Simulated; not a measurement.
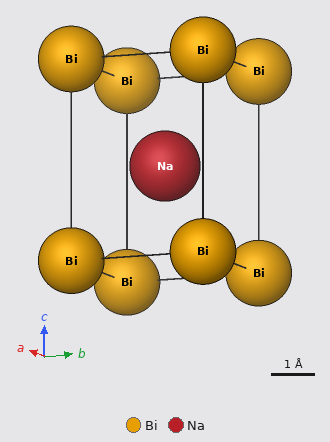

**Figure 1.** The structure as given in the input (spheres-only view of the cell of the calculation, seen at an oblique angle).

**Run report: NaBi, geometry relaxation (part 1 of 3)**

NaBi (P4/mmm, 2 atoms in the cell), computed with DFT, PBEsol, plane waves, PAW.

The structure derives from a Materials Project entry. The run did not end well.

**The program's output**
```
Warning: basis.ecutwfc = 200 eV is below the records' recommended 420 eV, and the density's cutoff is lower with it unless basis.ecutrho_ratio is high enough to keep the records' density cutoff: compare with a run at a higher cutoff
The last accepted step is kept in [file] (removed where the run ends without a failure and the disk answers)
scf.n_extra_bands = 16 over 12 filled bands (N_el = 24.0): the run solves 28 bands
Engine: dft, aarch64-unknown-linux-gnu
Pseudopotentials: kind: paw
Pseudopotential: Bi, paw, valence charge 15, recommended cutoff 420 eV (normal), Bi.paw
Pseudopotential: Na, paw, valence charge 9, recommended cutoff 420 eV (normal), Na.paw
Functional definition: PBEsol
  exchange = pbesol_x
  correlation = pbesol_c
Crystal: 2 atoms, lattice volume = 56.436 Å³
Basis set: ecut = 200 eV, 359 PW (Γ), exchange–correlation on 32×32×48 points (8 copies of the dense FFT grid, shifted against one another)
Bands: 28, of which v1, the nominal top of the filled ones, is band 12 counted from 1 (11 counted from 0)
Symmetry: 16 space group operations
Space group: P4/mmm (ITA 123), of the structure as read, at distance tolerance 3.8e-5 Å
k-points: 168 of 1440
Non-local potential: Bi, projectors of the file, l = 0: 2, l = 1: 2, l = 2: 2, l = 3: 2
Non-local potential: Na, projectors of the file, l = 0: 3, l = 1: 2, l = 2: 1
PAW form: soft (Blöchl's): semilocal exchange-correlation on the pseudo side does not see the compensation charge
PAW frozen core: Bi, regenerated for the run's functional, and the local potential with it (the file was generated under x = pbe(κ = 0.804, μ = 0.2195149727645171), c = pbe(β = 0.06672455060314922))
PAW frozen core: Na, regenerated for the run's functional, and the local potential with it (the file was generated under x = pbe(κ = 0.804, μ = 0.2195149727645171), c = pbe(β = 0.06672455060314922))
PAW one-centre angular grid: Bi, 590 points (default); XC on 64 Gauss nodes
PAW one-centre angular grid: Na, 110 points (default); XC on 64 Gauss nodes
Initial density: superposition of atomic densities (neutral atoms: chi_scale 0, normalization atom), corrected by the library's trained network
Initial wavefunctions: pseudopotential atomic-orbital guess
Functional: x = pbesol(κ = 0.804, μ = 0.12345679012345678), c = pbesol(β = 0.046)
SCF iter   1: F=—  HF=-13707.091615 eV  |F-HF|=—  |Δ(HF+E_count)|=         —  Δρ=5.81e-2  dr2=7.96e-1  ethr=1.77e-3  ⟨swp⟩=5.0  Hψ=18725  notcnv=0  defer=832
preconditioner: auto → Kerker (q_TF=auto, 2.366 Å⁻¹)  [metal: Δε(μ)=0.028 eV  Ē_g=16.868 eV  σ=0.100 eV  W_gap=0.16  n_scr=14 (ndim 8)  ℏωp=12.1 eV  f_vac=0.000  D(μ)=0.71/eV (n_scr^D=2)]
SCF iter   2: F=—  HF=-13706.669213 eV  |F-HF|=—  |Δ(HF+E_count)|=   4.22e-1  Δρ=2.48e-2  dr2=1.40e-1  ethr=1.77e-3  ⟨swp⟩=2.0  Hψ=9058  notcnv=0  defer=1671
SCF iter   3: F=—  HF=-13706.606369 eV  |F-HF|=—  |Δ(HF+E_count)|=   6.28e-2  Δρ=3.74e-3  dr2=4.34e-3  ethr=5.82e-4  ⟨swp⟩=2.0  Hψ=5570  notcnv=0  defer=1671
SCF iter   4: F=—  HF=-13706.605975 eV  |F-HF|=—  |Δ(HF+E_count)|=   3.94e-4  Δρ=7.80e-4  dr2=7.14e-4  ethr=1.81e-5  ⟨swp⟩=3.0  Hψ=4533  notcnv=0  defer=1671
SCF iter   5: F=—  HF=-13706.605777 eV  |F-HF|=—  |Δ(HF+E_count)|=   1.98e-4  Δρ=2.81e-4  dr2=9.67e-5  ethr=2.97e-6  ⟨swp⟩=1.3  Hψ=3109  notcnv=0  defer=1671
SCF iter   6: F=—  HF=-13706.606091 eV  |F-HF|=—  |Δ(HF+E_count)|=   3.14e-4  Δρ=7.24e-5  dr2=4.07e-6  ethr=4.03e-7  ⟨swp⟩=2.0  Hψ=3431  notcnv=0  defer=1671
SCF iter   7: F=—  HF=-13706.606091 eV  |F-HF|=—  |Δ(HF+E_count)|=   6.65e-8  Δρ=1.80e-5  dr2=2.44e-7  ethr=1.70e-8  ⟨swp⟩=2.8  Hψ=4708  notcnv=0  defer=1671
SCF iter   8: F=-13706.606091 eV  HF=-13706.606091 eV  |F-HF|=4.11e-9  |Δ(HF+E_count)|=   8.14e-9  Δρ=4.00e-6  dr2=1.51e-8  ethr=4.17e-10  ⟨swp⟩=9.5  Hψ=23174  notcnv=0
SCF 1 converged in 8 iterations: F = -13706.606091 eV  dr2 = 1.51e-8
  greatest PAW one-centre occupation: 1.090 electrons in one spin orbital (limit 2), on the Na atom at site 1 (counted from 0), in its partial waves of l = 1
relax step   1: F+E_penalty+E_count = -13706.60609137 eV  Δ(F+E_penalty+E_count) = +0.000e0 eV  max|allowed force component| = 9.466e-30 eV/Å  Δτ_max = 0.0000 Å  P = +0.412 GPa  Ω = 56.436 Å³  (8 SCF iters, dr2 threshold 1.00e-7 eV, accepted)
Crystal: 2 atoms, lattice volume = 56.996 Å³
Initial density: handed on by an earlier stage of this run
Initial wavefunctions: those handed on with the density
iter 1 solved again at ethr=3.89e-6 eV; its pass at ethr=3.10e-3 eV (dr2=9.33e-4 eV) is discarded
SCF iter   1: F=—  HF=-13705.943841 eV  |F-HF|=—  |Δ(HF+E_count)|=         —  Δρ=2.05e-3  dr2=9.66e-4  ethr=3.89e-6  ⟨swp⟩=2.1  Hψ=23815  notcnv=0
preconditioner: auto → Kerker (q_TF=auto, 2.362 Å⁻¹)  [metal: Δε(μ)=0.060 eV  Ē_g=16.742 eV  σ=0.100 eV  W_gap=0.32  n_scr=14 (ndim 8)  ℏωp=11.9 eV  f_vac=0.000  D(μ)=0.68/eV (n_scr^D=2)]
SCF iter   2: F=—  HF=-13705.943368 eV  |F-HF|=—  |Δ(HF+E_count)|=   4.74e-4  Δρ=9.34e-4  dr2=2.15e-4  ethr=3.89e-6  ⟨swp⟩=2.1  Hψ=6311  notcnv=0
SCF iter   3: F=—  HF=-13705.943285 eV  |F-HF|=—  |Δ(HF+E_count)|=   8.27e-5  Δρ=1.71e-4  dr2=2.17e-5  ethr=8.97e-7  ⟨swp⟩=2.9  Hψ=7235  notcnv=0
SCF iter   4: F=—  HF=-13705.943675 eV  |F-HF|=—  |Δ(HF+E_count)|=   3.90e-4  Δρ=4.93e-5  dr2=2.80e-6  ethr=9.04e-8  ⟨swp⟩=2.0  Hψ=6505  notcnv=0
SCF iter   5: F=—  HF=-13705.943674 eV  |F-HF|=—  |Δ(HF+E_count)|=   7.53e-7  Δρ=1.76e-5  dr2=4.98e-7  ethr=1.16e-8  ⟨swp⟩=1.0  Hψ=4728  notcnv=0
SCF iter   6: F=-13705.943674 eV  HF=-13705.943674 eV  |F-HF|=7.28e-9  |Δ(HF+E_count)|=   1.54e-7  Δρ=6.11e-6  dr2=2.27e-8  ethr=8.33e-10  ⟨swp⟩=4.8  Hψ=14828  notcnv=0
SCF 2 converged in 6 iterations: F = -13705.943674 eV  dr2 = 2.27e-8
  greatest PAW one-centre occupation: 1.097 electrons in one spin orbital (limit 2), on the Na atom at site 1 (counted from 0), in its partial waves of l = 1
relax step   2: F+E_penalty+E_count = -13705.94367385 eV  Δ(F+E_penalty+E_count) = +6.624e-1 eV  max|allowed force component| = 3.944e-29 eV/Å  Δτ_max = 0.0000 Å  P = -8.262 GPa  Ω = 56.996 Å³  energy of the carried Pulay correction = -6.373e-1 eV  (6 SCF iters, dr2 threshold 2.00e-7 eV, rejected (line search))
[... from here on the SCF iterations and repeated set-up lines of each step are left out, up to the last step ...]
SCF 3 converged in 9 iterations: F = -13706.624280 eV  dr2 = 5.01e-12
relax step   3: F+E_penalty+E_count = -13706.62428008 eV  Δ(F+E_penalty+E_count) = -1.819e-2 eV  max|allowed force component| = 1.593e-29 eV/Å  Δτ_max = 0.0000 Å  P = +0.671 GPa  Ω = 56.420 Å³  energy of the carried Pulay correction = +1.825e-2 eV  (9 SCF iters, rejected (line search))
SCF 4 converged in 7 iterations: F = -13706.578647 eV  dr2 = 1.61e-11
relax step   4: F+E_penalty+E_count = -13706.57864676 eV  Δ(F+E_penalty+E_count) = +2.744e-2 eV  max|allowed force component| = 1.035e-28 eV/Å  Δτ_max = 0.0000 Å  P = +0.046 GPa  Ω = 56.461 Å³  energy of the carried Pulay correction = -2.756e-2 eV  (7 SCF iters, accepted)
SCF 5 converged in 3 iterations: F = -13706.575173 eV  dr2 = 2.10e-8
relax step   5: F+E_penalty+E_count = -13706.57517289 eV  Δ(F+E_penalty+E_count) = +3.474e-3 eV  max|allowed force component| = 9.861e-31 eV/Å  Δτ_max = 0.0000 Å  P = +0.001 GPa  Ω = 56.464 Å³  energy of the carried Pulay correction = -3.104e-2 eV  (3 SCF iters, dr2 threshold 1.11e-7 eV, accepted)
SCF 6 converged in 8 iterations: F = -13706.622389 eV  dr2 = 1.07e-12
relax step   6: F+E_penalty+E_count = -13706.62238860 eV  Δ(F+E_penalty+E_count) = -4.722e-2 eV  max|allowed force component| = 3.451e-31 eV/Å  Δτ_max = 0.0000 Å  P = +0.314 GPa  Ω = 56.464 Å³  stress off target by 8.18e-1 GPa  SCF on the basis re-selected at this cell (its energy is not comparable with the rows above)  (8 SCF iters)
SCF 7 converged in 3 iterations: F = -13706.598832 eV  dr2 = 8.44e-8
relax step   7: F+E_penalty+E_count = -13706.59883180 eV  Δ(F+E_penalty+E_count) = +2.356e-2 eV  max|allowed force component| = 1.315e-28 eV/Å  Δτ_max = 0.0000 Å  P = +0.121 GPa  Ω = 56.484 Å³  energy of the carried Pulay correction = -2.366e-2 eV  (3 SCF iters, dr2 threshold 2.00e-7 eV, accepted)
SCF 8 converged in 4 iterations: F = -13706.588382 eV  dr2 = 5.27e-9
relax step   8: F+E_penalty+E_count = -13706.58838240 eV  Δ(F+E_penalty+E_count) = +1.045e-2 eV  max|allowed force component| = 3.303e-30 eV/Å  Δτ_max = 0.0000 Å  P = +0.033 GPa  Ω = 56.493 Å³  energy of the carried Pulay correction = -3.412e-2 eV  (4 SCF iters, dr2 threshold 3.79e-8 eV, accepted)
SCF 9 converged in 8 iterations: F = -13706.619518 eV  dr2 = 1.82e-12
relax step   9: F+E_penalty+E_count = -13706.61951823 eV  Δ(F+E_penalty+E_count) = -3.114e-2 eV  max|allowed force component| = 0.000e0 eV/Å  Δτ_max = 0.0000 Å  P = +0.322 GPa  Ω = 56.493 Å³  stress off target by 8.38e-1 GPa  SCF on the basis re-selected at this cell (its energy is not comparable with the rows above)  (8 SCF iters)
SCF 10 converged in 3 iterations: F = -13706.580497 eV  dr2 = 1.12e-7
relax step  10: F+E_penalty+E_count = -13706.58049721 eV  Δ(F+E_penalty+E_count) = +3.902e-2 eV  max|allowed force component| = 1.775e-30 eV/Å  Δτ_max = 0.0000 Å  P = -0.197 GPa  Ω = 56.528 Å³  energy of the carried Pulay correction = -3.912e-2 eV  (3 SCF iters, dr2 threshold 2.00e-7 eV, accepted)
SCF 11 converged in 3 iterations: F = -13706.599820 eV  dr2 = 1.71e-8
relax step  11: F+E_penalty+E_count = -13706.59981991 eV  Δ(F+E_penalty+E_count) = -1.932e-2 eV  max|allowed force component| = 1.972e-31 eV/Å  Δτ_max = 0.0000 Å  P = +0.062 GPa  Ω = 56.510 Å³  energy of the carried Pulay correction = -1.980e-2 eV  (3 SCF iters, dr2 threshold 1.17e-7 eV, accepted)
SCF 12 converged in 4 iterations: F = -13706.595194 eV  dr2 = 7.44e-9
relax step  12: F+E_penalty+E_count = -13706.59519402 eV  Δ(F+E_penalty+E_count) = +4.626e-3 eV  max|allowed force component| = 2.465e-32 eV/Å  Δτ_max = 0.0000 Å  P = +0.000 GPa  Ω = 56.515 Å³  energy of the carried Pulay correction = -2.443e-2 eV  (4 SCF iters, dr2 threshold 1.12e-8 eV, accepted)
SCF 13 converged in 8 iterations: F = -13706.622614 eV  dr2 = 1.70e-12
relax step  13: F+E_penalty+E_count = -13706.62261386 eV  Δ(F+E_penalty+E_count) = -2.742e-2 eV  max|allowed force component| = 9.516e-30 eV/Å  Δτ_max = 0.0000 Å  P = +0.279 GPa  Ω = 56.515 Å³  stress off target by 8.11e-1 GPa  SCF on the basis re-selected at this cell (its energy is not comparable with the rows above)  (8 SCF iters)
SCF 14 converged in 3 iterations: F = -13706.600753 eV  dr2 = 9.52e-8
relax step  14: F+E_penalty+E_count = -13706.60075257 eV  Δ(F+E_penalty+E_count) = +2.186e-2 eV  max|allowed force component| = 2.584e-29 eV/Å  Δτ_max = 0.0000 Å  P = +0.117 GPa  Ω = 56.534 Å³  energy of the carried Pulay correction = -2.197e-2 eV  (3 SCF iters, dr2 threshold 2.00e-7 eV, accepted)
SCF 15 converged in 3 iterations: F = -13706.591331 eV  dr2 = 3.65e-8
relax step  15: F+E_penalty+E_count = -13706.59133090 eV  Δ(F+E_penalty+E_count) = +9.422e-3 eV  max|allowed force component| = 3.155e-30 eV/Å  Δτ_max = 0.0000 Å  P = +0.044 GPa  Ω = 56.542 Å³  energy of the carried Pulay correction = -3.140e-2 eV  (3 SCF iters, dr2 threshold 4.55e-8 eV, accepted)
SCF 16 converged in 4 iterations: F = -13706.585633 eV  dr2 = 4.77e-9
relax step  16: F+E_penalty+E_count = -13706.58563282 eV  Δ(F+E_penalty+E_count) = +5.698e-3 eV  max|allowed force component| = 1.774e-28 eV/Å  Δτ_max = 0.0000 Å  P = -0.000 GPa  Ω = 56.547 Å³  energy of the carried Pulay correction = -3.710e-2 eV  (4 SCF iters, dr2 threshold 6.70e-9 eV, accepted)
SCF 17 converged in 8 iterations: F = -13706.620215 eV  dr2 = 1.03e-11
relax step  17: F+E_penalty+E_count = -13706.62021455 eV  Δ(F+E_penalty+E_count) = -3.458e-2 eV  max|allowed force component| = 2.059e-28 eV/Å  Δτ_max = 0.0000 Å  P = +0.241 GPa  Ω = 56.547 Å³  stress off target by 7.05e-1 GPa  SCF on the basis re-selected at this cell (its energy is not comparable with the rows above)  (8 SCF iters)
SCF 18 converged in 3 iterations: F = -13706.588802 eV  dr2 = 9.18e-8
relax step  18: F+E_penalty+E_count = -13706.58880238 eV  Δ(F+E_penalty+E_count) = +3.141e-2 eV  max|allowed force component| = 1.578e-29 eV/Å  Δτ_max = 0.0000 Å  P = +0.028 GPa  Ω = 56.574 Å³  energy of the carried Pulay correction = -3.150e-2 eV  (3 SCF iters, dr2 threshold 2.00e-7 eV, accepted)
SCF 19 converged in 8 iterations: F = -13706.635148 eV  dr2 = 9.45e-13
relax step  19: F+E_penalty+E_count = -13706.63514777 eV  Δ(F+E_penalty+E_count) = -4.635e-2 eV  max|allowed force component| = 1.602e-29 eV/Å  Δτ_max = 0.0000 Å  P = +0.140 GPa  Ω = 56.574 Å³  stress off target by 5.21e-1 GPa  SCF on the basis re-selected at this cell (its energy is not comparable with the rows above)  (8 SCF iters)
SCF 20 converged in 3 iterations: F = -13706.612791 eV  dr2 = 6.33e-8
relax step  20: F+E_penalty+E_count = -13706.61279099 eV  Δ(F+E_penalty+E_count) = +2.236e-2 eV  max|allowed force component| = 1.625e-28 eV/Å  Δτ_max = 0.0000 Å  P = -0.011 GPa  Ω = 56.594 Å³  energy of the carried Pulay correction = -2.241e-2 eV  (3 SCF iters, dr2 threshold 2.00e-7 eV, accepted)
SCF 21 converged in 8 iterations: F = -13706.647497 eV  dr2 = 3.00e-12
relax step  21: F+E_penalty+E_count = -13706.64749740 eV  Δ(F+E_penalty+E_count) = -3.471e-2 eV  max|allowed force component| = 2.414e-28 eV/Å  Δτ_max = 0.0000 Å  P = +0.082 GPa  Ω = 56.594 Å³  stress off target by 4.23e-1 GPa  SCF on the basis re-selected at this cell (its energy is not comparable with the rows above)  (8 SCF iters)
SCF 22 converged in 3 iterations: F = -13706.634745 eV  dr2 = 4.72e-8
relax step  22: F+E_penalty+E_count = -13706.63474493 eV  Δ(F+E_penalty+E_count) = +1.275e-2 eV  max|allowed force component| = 6.705e-30 eV/Å  Δτ_max = 0.0000 Å  P = -0.003 GPa  Ω = 56.605 Å³  energy of the carried Pulay correction = -1.279e-2 eV  (3 SCF iters, dr2 threshold 2.00e-7 eV, accepted)
SCF 23 converged in 8 iterations: F = -13706.636954 eV  dr2 = 1.06e-11
relax step  23: F+E_penalty+E_count = -13706.63695450 eV  Δ(F+E_penalty+E_count) = -2.210e-3 eV  max|allowed force component| = 3.205e-30 eV/Å  Δτ_max = 0.0000 Å  P = +0.123 GPa  Ω = 56.605 Å³  stress off target by 4.56e-1 GPa  SCF on the basis re-selected at this cell (its energy is not comparable with the rows above)  (8 SCF iters)
SCF 24 converged in 3 iterations: F = -13706.619073 eV  dr2 = 4.87e-8
relax step  24: F+E_penalty+E_count = -13706.61907274 eV  Δ(F+E_penalty+E_count) = +1.788e-2 eV  max|allowed force component| = 1.400e-29 eV/Å  Δτ_max = 0.0000 Å  P = -0.113 GPa  Ω = 56.621 Å³  energy of the carried Pulay correction = -1.792e-2 eV  (3 SCF iters, dr2 threshold 2.00e-7 eV, accepted)
SCF 25 converged in 3 iterations: F = -13706.631035 eV  dr2 = 2.20e-8
relax step  25: F+E_penalty+E_count = -13706.63103451 eV  Δ(F+E_penalty+E_count) = -1.196e-2 eV  max|allowed force component| = 1.972e-31 eV/Å  Δτ_max = 0.0000 Å  P = +0.047 GPa  Ω = 56.610 Å³  energy of the carried Pulay correction = -5.957e-3 eV  (3 SCF iters, dr2 threshold 3.26e-8 eV, accepted)
SCF 26 converged in 6 iterations: F = -13706.627450 eV  dr2 = 5.50e-9
```

Run time: the run behind this (2 atoms in its input) was stopped at its time limit after 68 s of wall time on 2 threads of Arm Neoverse V2, with a peak memory of 0.35 GiB. The command was `dft run input.yaml --threads 2 --pin off --max-ram 5632MiB --backend cpu --events-out ev --progress --plain --runs-dir out`. The host was shared, and the program was a development build.
